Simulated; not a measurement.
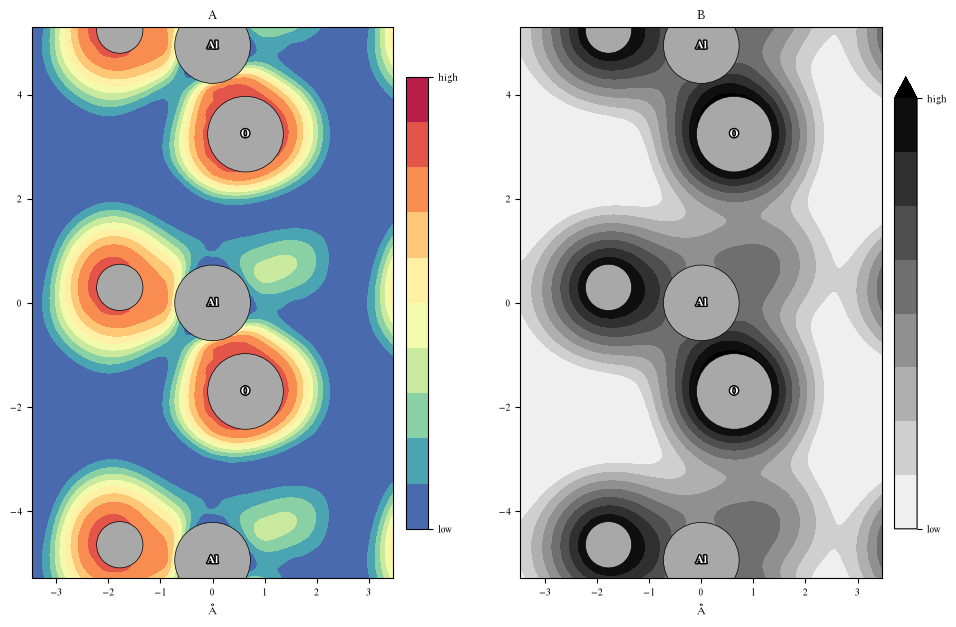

Al$_{2}$O$_{3}$: 2 fields on the (001) plane of the conventional cell, with unlabelled colour scales. Grey discs cover the atomic cores.

Space group P2₁; a structure from a database of computed crystals, not necessarily the ambient phase; changed on purpose from its base cell (engineering shear strain xy -0.0750, equal normal strain along x and y +0.1500); not relaxed (largest force 1.7 eV/Å); computed pressure about −23 GPa in this cell; PAW files of the earlier set (soft_1).

Theory: DFT PBEsol, scalar-relativistic, plane waves, PAW.

```cif
data_structure
_symmetry_space_group_name_H-M 'P 1'
_symmetry_Int_Tables_number 1
_cell_length_a 6.2451
_cell_length_b 4.9409
_cell_length_c 6.3628
_cell_angle_alpha 90.000
_cell_angle_beta 116.818
_cell_angle_gamma 90.000
_cell_volume 175.21
loop_
_atom_site_label
_atom_site_type_symbol
_atom_site_fract_x
_atom_site_fract_y
_atom_site_fract_z
_atom_site_occupancy
Al1 Al 0.33561 0.93120 0.00735 1
Al2 Al 0.66439 0.93120 0.67174 1
Al3 Al 0.33561 0.43120 0.32826 1
Al4 Al 0.66439 0.43120 0.99265 1
O1 O 0.00000 0.49135 0.21883 1
O2 O 0.44274 0.58700 0.10156 1
O3 O 0.55726 0.58700 0.65882 1
O4 O 0.44274 0.08700 0.34118 1
O5 O 0.55726 0.08700 0.89844 1
O6 O 0.00000 0.99135 0.78117 1
```

Which field does each panel show? The fields are: electron localisation function and valence pseudo-density.

Panel A: electron localisation function. Panel B: valence pseudo-density. From the grid: Al–O (1.82 Å): ρ is about 0.72 e/Å³ halfway; the ELF peaks at about 0.85 in the valence shell of O, 0.7 Å from its nucleus, and is about 0.85 at the midpoint.

Timing: the PBEsol single point behind this (10 atoms in its input) took 5.5 s of wall time on 4 threads of AMD EPYC 9R45 (Zen 5), with a peak memory of 0.91 GiB. Command: `dft run input.yaml --threads 4 --pin off --max-ram 8192MiB --backend cpu --events-out ev --progress --plain --runs-dir out`. The host was shared, so the time is rough. The program was a development build.
